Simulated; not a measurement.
**AlNi: geometry relaxation (part 2 of 2)**

Continued. System: AlNi (6 atoms in the cell). Method: DFT PBE, scalar-relativistic, plane waves, PAW, spin-polarised; cutoff 420 eV, 12×12×8 k-mesh, Gaussian smearing of 0.1 eV, collinear spins. The structure derives from a Materials Project entry. It belongs to a series of runs on one base structure; here: 0 of 3 Ni sites taken by Pt, cell and atoms relaxed.

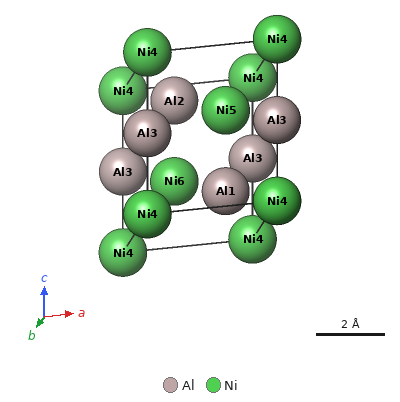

The geometry at step 2 of the log (spheres-only view of the cell of the calculation, seen at an oblique angle; atoms are numbered from 1 in the order of the input).

Output, continued
```
--- Per-component energies (eV) ---
  E_band       = -1019.806539
  E_kinetic    = 931.750910
  E_local      = -13392.998229  (includes V_loc(G=0)·N_el)
  E_nonlocal   = 1943.313255
  E_hartree    = 5762.322807
  E_xc         = -378.216678
  E_vxc        = -421.070310  (∫ρ·V_xc dr)
  E_paw        = -6301.237252  (= ΣΔE_a)
  E_vpaw       = -1605.450523  (= ΣTr[D̂ρ^β])
  E_aug_tail   = 0.001459  (compensation charges beyond the density's cutoff)
  E_ewald      = -7700.523022
  E_smearing   = -0.011640  (= −TS)
  E_closure    = -0.000000  (closes the sum)
  Σ components = -19135.598391   (vs F -19135.598391, Δ=0.00e0)
--- Forces (eV/Å), atoms counted from 1 ---
  atom   1  Al     0.00000000     0.00000000     0.00000000
  atom   2  Al    -0.00000000    -0.00000000     0.00000000
  atom   3  Al    -0.00000000     0.00000000     0.00000000
  atom   4  Ni    -0.00000000     0.00000000     0.00000000
  atom   5  Ni    -0.00000000    -0.00000000     0.00000000
  atom   6  Ni    -0.00000000    -0.00000000     0.00000000
  max |Σ_I F_I| component: 7.53e-28 eV/Å
--- Stress (GPa, compression-positive) ---
       -0.002108       0.041822       0.041822
        0.041822      -0.002108       0.041822
        0.041822       0.041822      -0.002108
  P = ⅓ Tr σ = -0.0021 GPa (-0.021 kbar)
--- Band table (eV; the first three rows and the last of 262) ---
  k-point 0 ↑: bands = ["-89.5082", "-89.5052", "-89.5052", "-49.9240", "-49.9240", "-49.9240", "-49.9240", "-49.9226", "-49.9226", "-49.9107", "-49.9107", "-49.9090", "2.6994", "7.9399", "7.9399", "10.2781", "10.2781", "10.2781", "10.2781", "10.5980", "10.5980", "11.8821", "11.8821", "11.9986", "11.9986", "11.9986", "11.9986", "12.2673", "12.2673", "12.2683", "15.7132", "15.7132", "15.7132", "15.7132", "17.5951", "17.5951", "19.1967", "19.1967", "19.1973", "21.0838", "21.0838", "21.0838"]
  k-point 1 ↑: bands = ["-89.5081", "-89.5057", "-89.5048", "-49.9259", "-49.9259", "-49.9243", "-49.9219", "-49.9219", "-49.9205", "-49.9110", "-49.9110", "-49.9094", "2.7945", "6.9391", "8.7752", "10.0571", "10.0571", "10.5061", "10.5061", "10.6064", "10.6064", "11.5917", "11.7936", "11.7936", "12.2339", "12.2441", "12.2441", "12.2625", "12.2625", "12.5431", "15.6738", "15.6738", "15.8181", "15.8181", "17.4822", "17.6873", "18.7947", "18.7947", "19.0753", "19.9447", "19.9447", "21.0951"]
  k-point 2 ↑: bands = ["-89.5079", "-89.5062", "-89.5045", "-49.9273", "-49.9273", "-49.9257", "-49.9196", "-49.9196", "-49.9183", "-49.9119", "-49.9119", "-49.9103", "3.0783", "5.9234", "9.3341", "9.8801", "9.8801", "10.6316", "10.6316", "10.6788", "10.6788", "11.5433", "11.7025", "11.7025", "12.1340", "12.1737", "12.1737", "12.5311", "12.5311", "13.6230", "15.6834", "15.6834", "16.0098", "16.0098", "17.3460", "17.7877", "18.0533", "18.0533", "18.7787", "19.0271", "19.0271", "20.1113"]
  k-point 130 ↓: bands = ["-89.5062", "-89.5062", "-89.5062", "-49.9308", "-49.9308", "-49.9308", "-49.9140", "-49.9140", "-49.9140", "-49.9128", "-49.9128", "-49.9128", "7.4919", "7.4919", "7.4919", "8.0033", "8.0033", "8.0033", "11.0812", "11.0812", "11.0812", "11.2952", "11.2952", "11.2952", "11.9703", "11.9703", "11.9703", "11.9939", "11.9939", "11.9939", "13.1585", "13.1585", "13.1585", "19.8217", "19.8217", "19.8217", "20.9025", "20.9025", "20.9025", "21.3696", "21.3696", "21.3696"]
--- Relaxed structure (1 steps of the walk, 1 accepted, 1 SCFs on fresh bases) ---
  F+E_penalty+E_count = -19135.59839135 eV   max|allowed force component| = 1.662e-28 eV/Å   (the final SCF, on the basis selected at the relaxed cell)
  cell:  # Å, volume = 72.6454 Å³
    - [0.0, -2.8930919343, 2.8930919343]
    - [-2.8930919343, 2.8930919343, 0.0]
    - [-2.8930919343, -2.8930919343, -2.8930919343]
  atoms:
    - { symbol: Al, position: [0.6666666666666666, 0.3333333333333333, 0.16666666666666666] }
    - { symbol: Al, position: [0.33333333333333337, 0.6666666666666665, 0.8333333333333335] }
    - { symbol: Al, position: [0.0, 0.0, 0.5] }
    - { symbol: Ni, position: [0.0, 0.0, -0.0] }
    - { symbol: Ni, position: [0.6666666666666666, 0.3333333333333333, 0.6666666666666666] }
    - { symbol: Ni, position: [0.33333333333333326, 0.6666666666666666, 0.3333333333333333] }
--- Löwdin populations: 6 sites ---
  site symbol       q [e]    m [muB]
     0     Al      3.3010    -0.0000
     1     Al      3.3010    -0.0000
     2     Al      3.3010    -0.0000
     3     Ni     17.5182     0.0000
     4     Ni     17.5182     0.0000
     5     Ni     17.5182     0.0000
  spilling = 0.008611 (of n_electrons = 63.000000)
```

Trajectory as extended XYZ (Å, eV, eV/Å), 2 frames, from step=1 to step=2
```
6
Lattice="0.0000 -2.8931 2.8931 -2.8931 2.8931 0.0000 -2.8931 -2.8931 -2.8931" Properties=species:S:1:pos:R:3:forces:R:3 step=1 energy=-19135.59839 pressure_GPa=-0.00
Al   -1.4465   -1.4465    1.4465    0.0000   0.0000   0.0000
Al   -4.3396   -1.4465   -1.4465    0.0000   0.0000   0.0000
Al   -1.4465   -1.4465   -1.4465    0.0000   0.0000   0.0000
Ni    0.0000    0.0000    0.0000    0.0000   0.0000   0.0000
Ni   -2.8931   -2.8931    0.0000    0.0000   0.0000   0.0000
Ni   -2.8931    0.0000    0.0000    0.0000   0.0000   0.0000
6
Lattice="0.0000 -2.8931 2.8931 -2.8931 2.8931 0.0000 -2.8931 -2.8931 -2.8931" Properties=species:S:1:pos:R:3:forces:R:3 step=2 energy=-19135.59839 pressure_GPa=-0.00
Al   -1.4465   -1.4465    1.4465    0.0000   0.0000   0.0000
Al   -4.3396   -1.4465   -1.4465    0.0000   0.0000   0.0000
Al   -1.4465   -1.4465   -1.4465    0.0000   0.0000   0.0000
Ni    0.0000    0.0000    0.0000    0.0000   0.0000   0.0000
Ni   -2.8931   -2.8931    0.0000    0.0000   0.0000   0.0000
Ni   -2.8931    0.0000    0.0000    0.0000   0.0000   0.0000
```

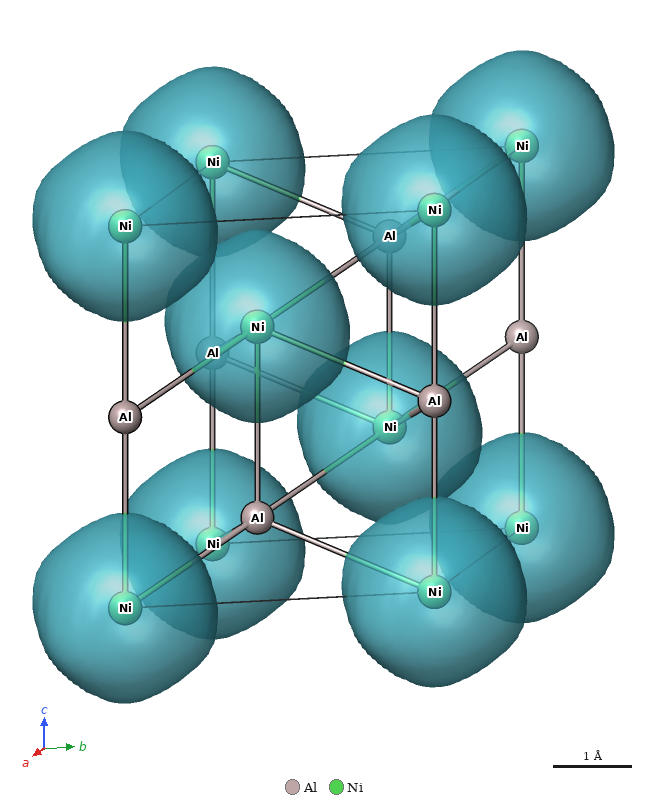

Isosurface of the valence pseudo-density at 0.3 e/Å³ (cyan), seen slightly off an axis. Sticks mark near contacts. The outline is the calculation cell. At this value the density breaks into separate islands; it holds about 80 % of the electrons treated as valence (semicore included). It is pinched off along the Al–Ni (2.51 Å) contacts. On the grid the lowest density along these lines, outside the cores, is 0.25 e/Å³ (Al–Ni, 2.51 Å). The plotted fields are those of the smooth pseudo-waves, so they aren't physical inside the PAW spheres.

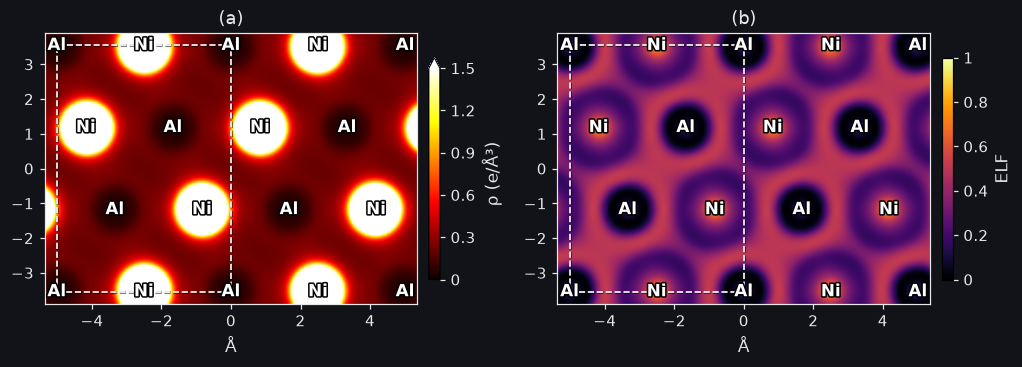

(a) valence pseudo-density; (b) ELF on the (110) plane of the calculation cell. Atoms in the plane: Al and Ni. Al–Ni (2.51 Å): the density is about 0.3 e/Å³ at the midpoint; the ELF is about 0.40 at the midpoint (nearly free electrons, as in a simple metal). Away from the nuclei the density in this plane falls to 0.21 e/Å³ at its lowest. The strong features right at Ni lie inside the PAW spheres (semicore, d or f shells) and say nothing about bonding.

The run was set up as follows.

The input
```yaml
crystal:
  lattice:
    - [0.0, -2.8930919343, 2.8930919343]
    - [-2.8930919343, 2.8930919343, 0.0]
    - [-2.8930919343, -2.8930919343, -2.8930919343]
  atoms:
    - { symbol: Al, position: [0.6666666667, 0.3333333333, 0.1666666667] }
    - { symbol: Al, position: [0.3333333333, 0.6666666667, 0.8333333333] }
    - { symbol: Al, position: [0.0, 0.0, 0.5] }
    - { symbol: Ni, position: [0.0, 0.0, 0.0], spin: 2.0 }
    - { symbol: Ni, position: [0.6666666667, 0.3333333333, 0.6666666667], spin: 2.0 }
    - { symbol: Ni, position: [0.3333333333, 0.6666666667, 0.3333333333], spin: 2.0 }
basis:
  ecutwfc: 420
kpoints:
  mp_grid: { grid: [12, 12, 8] }
hamiltonian:
  xc: pbe
scf:
  occupations: { method: gaussian, width: 0.1 }
output:
  forces: true
  stress: true
  eigenvalues: true
  populations: true
  write_density: true
  write_potential: true
  elf: true
  volumetric_format: npy
magnetization:
  spin_polarized: true
relax:
  adjacent_minimum: "off"
  f_tol: 0.015
  max_steps: 60
  cell: { stress_tol: 0.15 }
```

Launch command:
```bash
dft run input.yaml --threads 1 --pin off --max-ram 2560MiB --backend cpu --events-out ev --progress --plain --runs-dir out
```

Results in brief

- outcome: converged
- space group (tolerance 0.01 Å): Pm-3m (221)
- electrons treated: 63
- free energy: −19135.5984 eV
- Fermi energy: 13.781 eV
- gap on the k-point mesh: none (metallic)
- net moment of the cell: 0.00 μB
- integrated absolute moment: 0.00 μB
- pressure: 0.00 GPa
- final volume: 72.65 Å³
- largest force (length of the vector) at the end: under 0.001 eV/Å
- final cell: a = 4.091 Å, b = 4.091 Å, c = 5.011 Å, α = 90.00°, β = 90.00°, γ = 120.00°
- hardware: 1 thread of Oxide Virtual Turin-like (Zen 5), 32 GiB of memory available, shared host
- wall time: 49 s
- peak memory: 0.83 GiB

Notes

The program warns: starting moments were lost or changed.
